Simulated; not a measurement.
Input of the run:

```
crystal:
  lattice:
    - [3.9969678639, 0.0, 0.0]
    - [0.0, 6.5963651338, 0.0]
    - [0.0, 0.0, 26.5382523608]
  atoms:
    - { symbol: Ge, position: [0.0, 0.4370881435, 0.2826109232] }
    - { symbol: Ge, position: [0.0, 0.0629118565, 0.2826109232] }
    - { symbol: Ge, position: [0.5, 0.9370881435, 0.3260887386] }
    - { symbol: Ge, position: [0.5, 0.5629118565, 0.3260887386] }
    - { symbol: Ge, position: [0.5, 0.4370881435, 0.4130443693] }
    - { symbol: Ge, position: [0.5, 0.0629118565, 0.4130443693] }
    - { symbol: Ge, position: [0.0, 0.9370881435, 0.4565221846] }
    - { symbol: Ge, position: [0.0, 0.5629118565, 0.4565221846] }
    - { symbol: Ge, position: [0.0, 0.4370881435, 0.5434778154] }
    - { symbol: Ge, position: [0.0, 0.0629118565, 0.5434778154] }
    - { symbol: Ge, position: [0.5, 0.9370881435, 0.5869556307] }
    - { symbol: Ge, position: [0.5, 0.5629118565, 0.5869556307] }
    - { symbol: Ge, position: [0.5, 0.4370881435, 0.6739112614] }
    - { symbol: Ge, position: [0.5, 0.0629118565, 0.6739112614] }
    - { symbol: Ge, position: [0.0, 0.9370881435, 0.7173890768] }
    - { symbol: Ge, position: [0.0, 0.5629118565, 0.7173890768] }
basis:
  ecutwfc: 420
kpoints:
  mp_grid: { grid: [9, 6, 1] }
hamiltonian:
  xc: pbesol
scf:
  occupations: { method: gaussian, width: 0.1 }
output:
  forces: true
  eigenvalues: true
  write_density: true
  write_potential: true
  elf: true
  volumetric_format: npy
relax:
  adjacent_minimum: "off"
  f_tol: 0.02
  max_steps: 60
efield:
  axis: 3
  dipole_correction: true
  ramp_width: 0.04
```

Command:
```bash
dft run input.yaml --threads 2 --pin off --max-ram 5120MiB --backend cpu --events-out ev --progress --plain --runs-dir out
```

What does the potential across the slab give for the work function?

The work function is 4.85 eV, the same on both faces. The two vacuum levels agree, so the slab has no net dipole along its normal. The outermost atoms are 11.3 Å apart, which leaves 15.2 Å of vacuum in a cell 26.5 Å high.

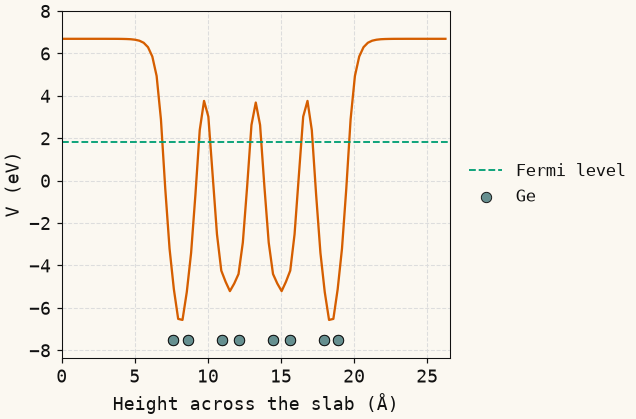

Plane-averaged electrostatic potential energy of an electron across the slab; circles at the bottom mark the heights of the atoms (positions after relaxation).

Run time: the PBEsol relaxation behind this (16 atoms in its input) took 19 min on 2 threads of Intel Xeon at 2.5 GHz (Skylake/Cascade Lake), with a peak memory of 2.1 GiB. The host was shared with other jobs. The program was a development build.
